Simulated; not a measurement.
HfSi: several calculations on one system

**1. Relaxation**

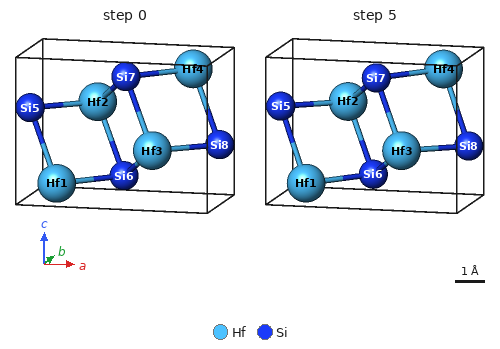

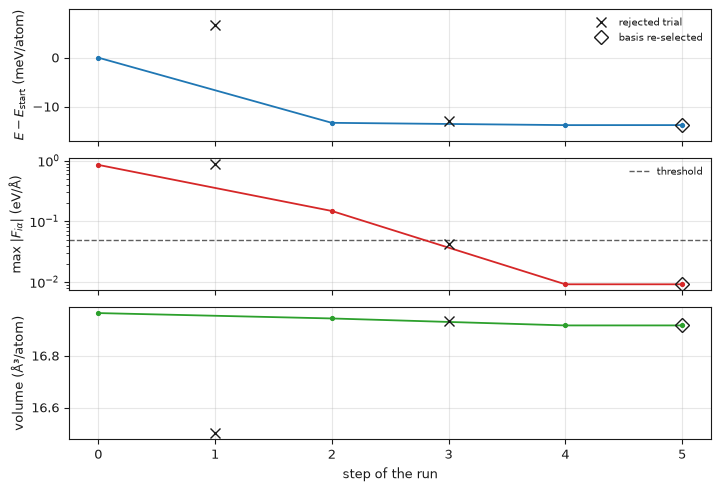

First and last geometry of a relaxation of solid HfSi (set up in Pnma) (coarse preliminary run), with the history of the run. The picture is a ball-and-stick view of the cell of the calculation, seen slightly off an axis.

Theory: DFT r2SCAN, scalar-relativistic, plane waves, PAW. (plane-wave cutoff 500 eV; k-point mesh 4 × 6 × 4; occupations gaussian; smearing width 0.1 eV; no spin polarisation; cell and atoms relaxed; force threshold 0.05 eV/Å; at most 80 steps)

**What do the curves and the structures tell?**

It converged. The largest moves relative to the cell, 0.054 Å, are those of Si5, Si6, Si7 and Si8. Si6 goes along [−1 0 3]. Largest moves by element: Si 0.054 Å, Hf 0.020 Å. The volume changes by −0.3 %, with a 6.889 → 6.878 Å (−0.2 %), b 3.772 → 3.764 Å (−0.2 %), c 5.223 → 5.228 Å (+0.1 %). Some distances before and after: Si5–Si8 2.388 → 2.454 Å, Hf1–Si7 2.825 → 2.884 Å, Hf1–Si5 2.750 → 2.696 Å, Hf1–Si5 (another image) 2.809 → 2.839 Å. The space group stays Pnma (No. 62). The energy falls by 13.7 meV per atom in 2 accepted moves (5 points after the start). Largest force component: 0.86 eV/Å at the start, 0.0092 eV/Å at the end. Pressure: −0.28 GPa at the start and 0.02 GPa at the end. The line search rejected the trial steps at points 1, 3 of the run, counted from 0. The SCF was repeated once at an unchanged geometry on a basis and grid sized afresh for the cell, which shifted the energy by less than 0.05 meV per atom at most.

| step | E − E(0), meV/atom | largest force component, eV/Å | pressure, GPa | volume, Å³/atom | note |
| --- | --- | --- | --- | --- | --- |
| 0 | 0.00 | 0.8553 | -0.28 | 16.965 |  |
| 1 | 6.68 | 0.8866 | 4.38 | 16.500 | rejected |
| 2 | -13.27 | 0.1486 | -0.25 | 16.944 |  |
| 3 | -12.89 | 0.0419 | -0.11 | 16.934 | rejected |
| 4 | -13.73 | 0.0092 | 0.02 | 16.917 |  |
| 5 | -13.73 | 0.0092 | 0.02 | 16.917 | same geometry, new basis |

**2. Relaxation**

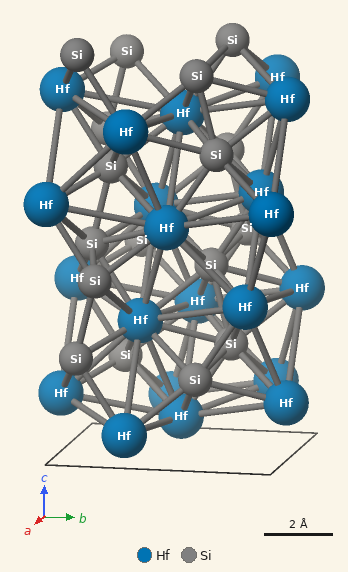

Starting structure of a slab of composition HfSi (cut from the Pnma phase). Style: ball-and-stick. Shown: the cell of the calculation, outlined in the plane, without the vacuum (origin shifted), slightly off an axis.

Case: (0 1 1) slab, atoms relaxed. The slab is the (0 1 1) face of HfSi.

Theory: DFT r2SCAN, scalar-relativistic, plane waves, PAW.

Input file:
```yaml
crystal:
  lattice:
    - [6.4461500632, 0.0, 0.0]
    - [0.0, 6.862844392, 0.0]
    - [0.0, 0.0, 26.4285898574]
  atoms:
    - { symbol: Hf, position: [0.9971248836, 0.1756138747, 0.2837835859] }
    - { symbol: Hf, position: [0.4971248836, 0.3243861253, 0.2837835859] }
    - { symbol: Hf, position: [0.1598946933, 0.6756138747, 0.312467987] }
    - { symbol: Hf, position: [0.6598946933, 0.8243861253, 0.312467987] }
    - { symbol: Si, position: [0.3341302693, 0.0428633008, 0.3431729633] }
    - { symbol: Si, position: [0.8341302693, 0.4571366992, 0.3431729633] }
    - { symbol: Si, position: [0.4799088845, 0.5428633008, 0.3688630607] }
    - { symbol: Si, position: [0.9799088845, 0.9571366992, 0.3688630607] }
    - { symbol: Hf, position: [0.6541444605, 0.1756138747, 0.399568037] }
    - { symbol: Hf, position: [0.1541444605, 0.3243861253, 0.399568037] }
    - { symbol: Hf, position: [0.8169142702, 0.6756138747, 0.4282524381] }
    - { symbol: Hf, position: [0.3169142702, 0.8243861253, 0.4282524381] }
    - { symbol: Si, position: [0.9911498462, 0.0428633008, 0.4589574144] }
    - { symbol: Si, position: [0.4911498462, 0.4571366992, 0.4589574144] }
    - { symbol: Si, position: [0.1369284614, 0.5428633008, 0.4846475119] }
    - { symbol: Si, position: [0.6369284614, 0.9571366992, 0.4846475119] }
    - { symbol: Hf, position: [0.3111640374, 0.1756138747, 0.5153524881] }
    - { symbol: Hf, position: [0.8111640374, 0.3243861253, 0.5153524881] }
    - { symbol: Hf, position: [0.473933847, 0.6756138747, 0.5440368892] }
    - { symbol: Hf, position: [0.973933847, 0.8243861253, 0.5440368892] }
    - { symbol: Si, position: [0.6481694231, 0.0428633008, 0.5747418655] }
    - { symbol: Si, position: [0.1481694231, 0.4571366992, 0.5747418655] }
    - { symbol: Si, position: [0.7939480383, 0.5428633008, 0.600431963] }
    - { symbol: Si, position: [0.2939480383, 0.9571366992, 0.600431963] }
    - { symbol: Hf, position: [0.9681836143, 0.1756138747, 0.6311369393] }
    - { symbol: Hf, position: [0.4681836143, 0.3243861253, 0.6311369393] }
    - { symbol: Hf, position: [0.1309534239, 0.6756138747, 0.6598213404] }
    - { symbol: Hf, position: [0.6309534239, 0.8243861253, 0.6598213404] }
    - { symbol: Si, position: [0.3051889999, 0.0428633008, 0.6905263167] }
    - { symbol: Si, position: [0.8051889999, 0.4571366992, 0.6905263167] }
    - { symbol: Si, position: [0.4509676152, 0.5428633008, 0.7162164141] }
    - { symbol: Si, position: [0.9509676152, 0.9571366992, 0.7162164141] }
basis:
  ecutwfc: 500
kpoints:
  mp_grid: { grid: [6, 5, 1] }
hamiltonian:
  xc: r2scan
scf:
  occupations: { method: gaussian, width: 0.1 }
output:
  forces: true
  eigenvalues: true
  write_density: true
  write_potential: true
  elf: true
  volumetric_format: npy
relax:
  adjacent_minimum: "off"
  f_tol: 0.02
  max_steps: 60
efield:
  axis: 3
  dipole_correction: true
  ramp_width: 0.04
```

Command:
```bash
dft run input.yaml --threads 4 --pin off --max-ram 10240MiB --backend cpu --events-out ev --progress --plain --runs-dir out
```

### What does the optimiser find from here?

The largest moves relative to the layer's centre, 0.16 Å, are those of Hf1 and Hf2. Hf2 goes at 31° to the normal (+c side). Largest moves by element: Hf 0.16 Å, Si 0.12 Å. The cell doesn't change. Among the contacts that change: Hf1–Hf9 3.775 → 3.604 Å, Si29–Si32 2.454 → 2.320 Å, Hf1–Hf10 3.381 → 3.247 Å, Hf1–Hf4 3.333 → 3.221 Å. Bond angles that change, for instance: Hf28–Si29–Si32 132.3° → 135.1°, Hf25–Si29–Hf27 80.0° → 82.6°, Hf25–Si32–Hf27 85.4° → 87.8°. After 5 geometry steps the energy has fallen by 0.483 eV per cell of the calculation. Largest force component: 1.1 eV/Å at the start, 0.0013 eV/Å at the end. Cost: 48 min on 4 threads of Arm Neoverse V2 (shared host), peak memory 7.3 GiB.

After the run, drawn alike:

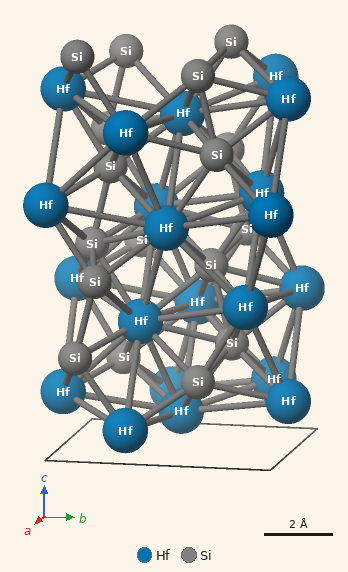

**3. A change**

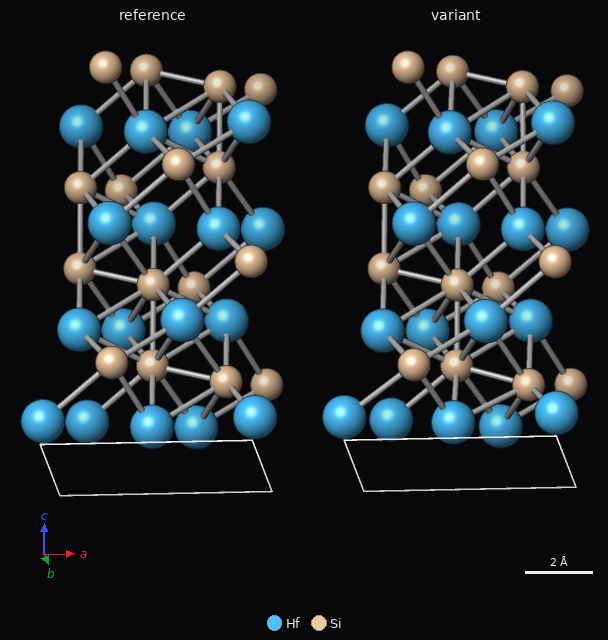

Left: a (0 1 1) slab of HfSi as cut from the relaxed bulk. Right: the same structure after one change, at the same scale. Style: ball-and-stick. Shown: the cell of the calculation, outlined in the plane, without the vacuum, from a free direction.

Method: DFT r2SCAN, scalar-relativistic, plane waves, PAW. Settings: plane-wave cutoff 500 eV; occupations gaussian; smearing width 0.1 eV; no spin polarisation. The k-mesh is chosen for each cell (6×5×11, 6×5×1).

The atoms of the slab are relaxed at the bulk's in-plane cell.

What does the change do?

Answer. The surface energy (mean of the two faces) falls from 2.63 to 2.54 J/m². The top spacing, between the Si2 and Si2 planes, goes from 0.68 to 0.64 Å (−5.6 %), the bottom one (Hf2 to Hf2) from 0.76 to 0.67 Å (−11.3 %). The lattice vectors keep their values. The largest moves relative to the layer's centre, 0.16 Å, are those of Hf atoms. By element the largest moves are Hf 0.16 Å, Si 0.12 Å. Some distances before and after: Si–Si 2.454 → 2.320 to 2.458 Å, Hf–Si 2.703 → 2.611 to 2.780 Å, Hf–Si 2.831 → 2.771 to 2.869 Å, Hf–Si 2.876 → 2.822 to 2.876 Å.
